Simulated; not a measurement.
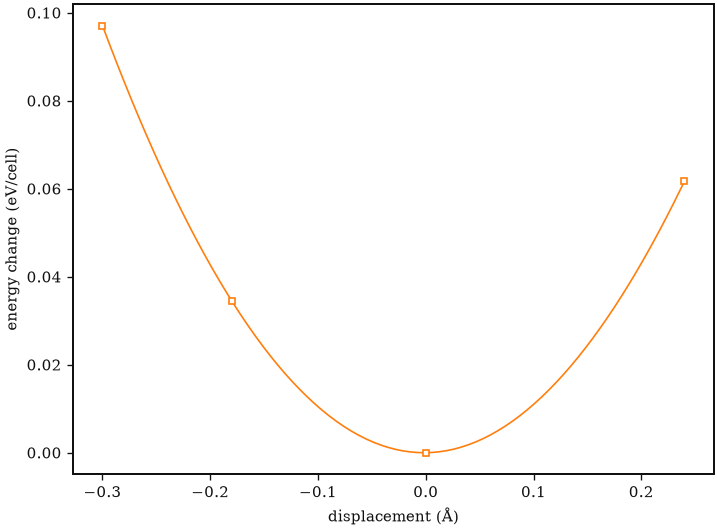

The plot gives the computed energy change against displacement for Ca, space group Pm-3m (No. 221).

Structure:
```yaml
crystal:
  lattice:
    - [6.89441, 0.00000, 0.00000]
    - [0.00000, -6.89441, 0.00000]
    - [0.00000, 0.00000, -6.89441]
  atoms:
    - { symbol: Ca, position: [0.00000, 0.50000, 0.50000] }
    - { symbol: Ca, position: [0.00000, 0.50000, 0.00000] }
    - { symbol: Ca, position: [0.00000, 0.00000, 0.50000] }
    - { symbol: Ca, position: [0.00000, 0.00000, 0.00000] }
    - { symbol: Ca, position: [0.50000, 0.50000, 0.50000] }
    - { symbol: Ca, position: [0.50000, 0.50000, 0.00000] }
    - { symbol: Ca, position: [0.50000, 0.00000, 0.50000] }
    - { symbol: Ca, position: [0.50000, 0.00000, 0.00000] }
```

How it was computed, with an electronic-structure code: one atom of a crystal moved along a line, all else fixed, by plane-wave density functional theory with PAW datasets, free energies less that of the undisturbed cell, pressure positive in compression; scalar-relativistic. Level: PBEsol, no spin polarisation.

```json
{"setting": "wave cutoff", "value": "420 eV"}
{"setting": "k mesh", "value": "10×10×10"}
{"setting": "occupations", "value": "Gaussian"}
{"setting": "smearing width", "value": "0.15 eV"}
{"setting": "k shift", "value": "(0, 0, 0) (mesh steps)"}
{"setting": "start", "value": "relaxed"}
{"setting": "moved atom", "value": "1"}
{"setting": "direction", "value": "(0, 0, 1) (Cartesian unit vector)"}
```

From this curve and the settings, what does the calculation give for the force along the direction (sum over moved atoms) and pressure at the same points?

The force along the direction (sum over moved atoms) falls from 0.66 eV/Å at displacement −0.30 Å to −0.52 eV/Å at 0.24 Å, and changes sign near 0.00 Å. The pressure goes from 0.164 GPa at displacement −0.30 Å to 0.144 GPa at 0.24 Å, not monotonically, with a low of 0.107 GPa at 0.00 Å.

```
displacement (Å)  force along the direction (sum over moved atoms) (eV/Å)  pressure (GPa)
           -0.30                                                     0.66           0.164
           -0.18                                                     0.39           0.128
            0.00                                                     0.00           0.107
            0.24                                                    -0.52           0.144
```

Run times: 4 of the runs behind this (PBEsol single point; inputs of 8 atoms) took 49 s to 2.3 min of wall time each, on one thread (processor not recorded). The program was a development build.
